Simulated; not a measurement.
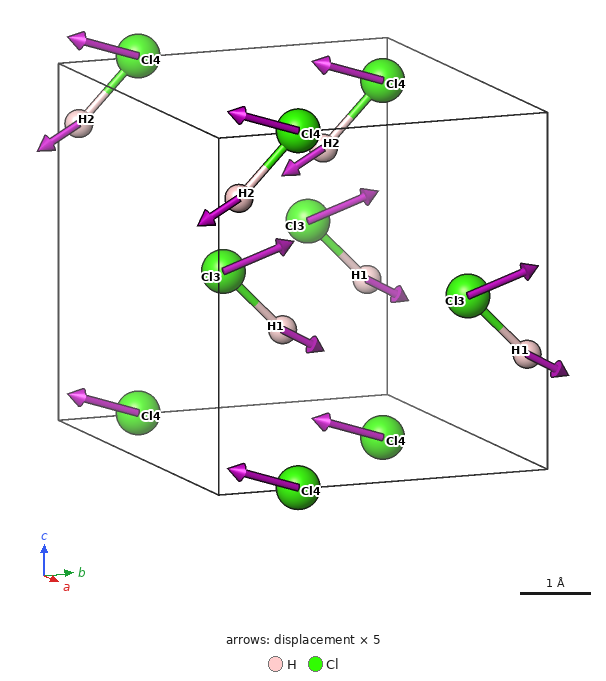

This is a relaxation of crystalline HCl (set up in Cmc2_1) (coarse preliminary run). The starting structure is drawn; purple arrows show the displacements, magnified 5 times.

Style: ball-and-stick. Shown: the conventional cell (2 times the calculation's cell), slightly off an axis. Lengths and directions refer to the drawn axes.

Case: as before, with the keys of group sym set back to the reference's.

These are results of DFT PBE, scalar-relativistic, plane waves, PAW, not measurements.

Input
```yaml
crystal:
  lattice:
    - [3.02571635, -2.54576107, 0.0]
    - [3.02571635, 2.54576107, 0.0]
    - [0.0, 0.0, 5.20841896]
  atoms:
    - { symbol: H, position: [0.93807032, 0.06192968, 0.67318352] }
    - { symbol: H, position: [0.06192968, 0.93807032, 0.17318352] }
    - { symbol: Cl, position: [0.75798731, 0.24201269, 0.49681648] }
    - { symbol: Cl, position: [0.24201269, 0.75798731, 0.99681648] }
basis:
  ecutwfc: 470
kpoints:
  mp_grid: { kspacing: 1.5 }
hamiltonian:
  xc: pbe
scf:
  occupations: { method: gaussian, width: 0.1 }
output:
  forces: true
  stress: true
  eigenvalues: true
relax:
  adjacent_minimum: "off"
  f_tol: 0.02
  max_steps: 5
```

Run as
```bash
dft run input.yaml --threads 1 --pin off --max-ram 1331MiB --backend cpu --events-out ev --progress --plain --runs-dir out
```

Q: Atoms of which element are displaced furthest, and by how much?

A: Chlorine: up to 0.23 Å, against 0.15 Å for hydrogen.

Q: What happened in the run?

A: After 4 geometry steps the energy has fallen by 26.3 meV per atom. Largest force component: 0.33 eV/Å at the start, 0.0033 eV/Å at the end. The largest moves, 0.23 Å, are those of Cl3 and Cl4. Cl4 goes along [0 −3 1]. Largest moves by element: Cl 0.23 Å, H 0.15 Å. The cell stays as it was. Near-neighbour distances that change, for instance: H1–Cl3 1.298 → 1.348 Å. The space group stays Cmc2_1 (No. 36). The run took of the order of 4 core-seconds on a shared host.
